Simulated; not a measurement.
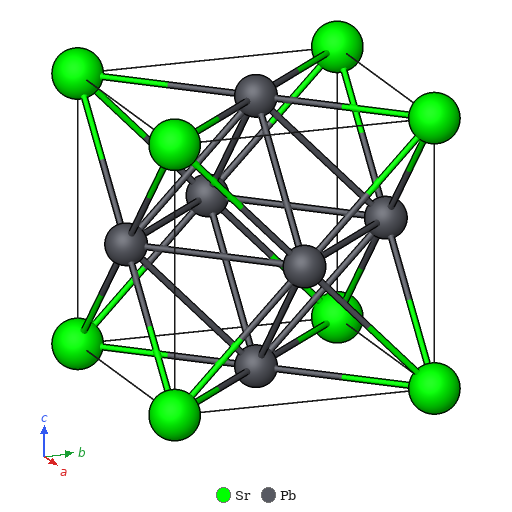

System: SrPb₃, space group P4/mmm (No. 123). The picture shows the conventional cell.

The given structure:
```cif
data_structure
_symmetry_space_group_name_H-M 'P 1'
_symmetry_Int_Tables_number 1
_cell_length_a 4.9550
_cell_length_b 4.9550
_cell_length_c 5.0250
_cell_angle_alpha 90.000
_cell_angle_beta 90.000
_cell_angle_gamma 90.000
_cell_volume 123.37
loop_
_atom_site_label
_atom_site_type_symbol
_atom_site_fract_x
_atom_site_fract_y
_atom_site_fract_z
_atom_site_occupancy
Sr1 Sr 0.00000 0.00000 0.00000 1
Pb1 Pb 0.50000 0.50000 0.00000 1
Pb2 Pb 0.00000 0.50000 0.50000 1
Pb3 Pb 0.50000 0.00000 0.50000 1
```

One of the inputs:
```
crystal:
  lattice:
    - [4.955, 0.0, 0.0]
    - [0.0, 4.955, 0.0]
    - [0.0, 0.0, 5.025]
  atoms:
    - { symbol: Sr, position: [0.0, 0.0, 0.0] }
    - { symbol: Pb, position: [0.5, 0.5, 0.0] }
    - { symbol: Pb, position: [0.0, 0.5, 0.5] }
    - { symbol: Pb, position: [0.5, 0.0, 0.5] }
kpoints:
  mp_grid: { grid: [7, 7, 7] }
  band_path:
    path:
      - [0.0, 0.0, 0.0]
      - [0.0, 0.5, 0.0]
      - [0.5, 0.5, 0.0]
      - [0.0, 0.0, 0.0]
      - [0.0, 0.0, 0.5]
      - [0.0, 0.5, 0.5]
      - [0.5, 0.5, 0.5]
      - [0.0, 0.0, 0.5]
      - [0.0, 0.5, 0.0]
    npoints: 14
scf:
  occupations: { method: fermi_dirac, width: 0.03 }
hamiltonian:
  xc: lda
  pseudopotentials: { kind: paw }
output:
  forces: true
  stress: true
  eigenvalues: true
  efg: { contact_densities: true }
  populations: true
  bader: true
  dos: { projected: true, de: 0.2, e_range: [-14, 8] }
  write_density: true
  write_potential: true
  elf: true
  volumetric_format: npy
```

Run as:
```bash
dft run input.yaml --threads 1 --pin off --max-ram 4096MiB --backend cpu --events-out ev --progress --plain --runs-dir out
```

How it was computed, with an electronic-structure code: periodic Kohn-Sham DFT of a crystal at fixed atoms, scaled to the stated factor times the given cell; pressure positive in compression. Level: LDA, no spin-orbit coupling.

```
       setting            value
        method  frozen-core PAW
    relativity           scalar
        k mesh            7×7×7
   occupations      Fermi–Dirac
smearing width          0.03 eV
   wave cutoff           420 eV
       PAW set           soft_2
```

V(given) is 30.84 Å³/atom.

Predict the pressure and largest field gradient Vzz against V/V(given). The V/V(given) takes the values 0.94, 0.98, 1.00, 1.01, 1.04.

The pressure falls from −0.047 GPa at V/V(given) 0.94 to −3.620 GPa at 1.04. The largest field gradient Vzz falls from 30.351 1e21 V/m² at V/V(given) 0.94 to 28.141 1e21 V/m² at 1.04.

| V/V(given) | pressure (GPa) | largest field gradient Vzz (1e21 V/m²) |
| --- | --- | --- |
| 0.94 | −0.047 | 30.351 |
| 0.98 | −1.743 | 29.611 |
| 1.00 | −2.447 | 29.108 |
| 1.01 | −2.768 | 28.854 |
| 1.04 | −3.620 | 28.141 |

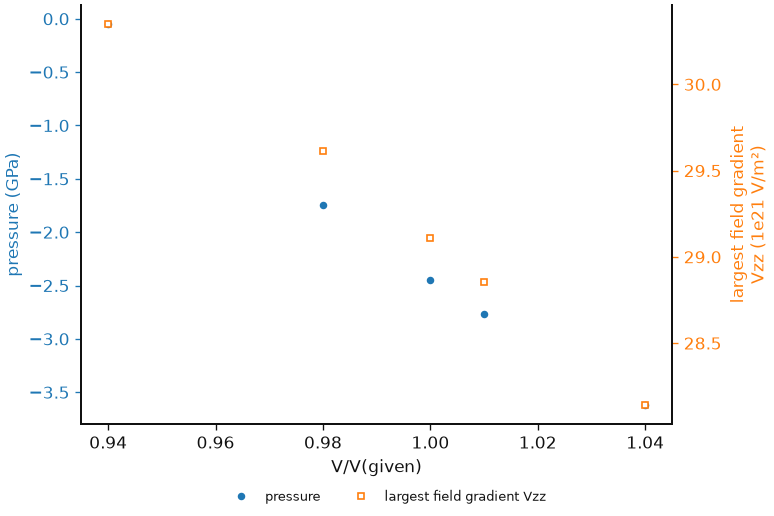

Limits of the calculation: PAW files made with PBE; field gradient without spin-orbit coupling on heavy atoms; no gap: field gradients move with the k mesh; no spin-orbit coupling on heavy atoms; the volumes run don't bracket the minimum of the energy, so any equilibrium value is extrapolated; the atomic fractions, and in a volume scan the shape, are frozen while scaling, which makes layered, chain and framework solids too stiff.

Cost: 5 timed runs behind this (inputs of 4 atoms) took 15 to 52 s of wall time each (median 15 s), on one thread of Arm Neoverse V1. The hosts were shared with other jobs. The program was a development build.
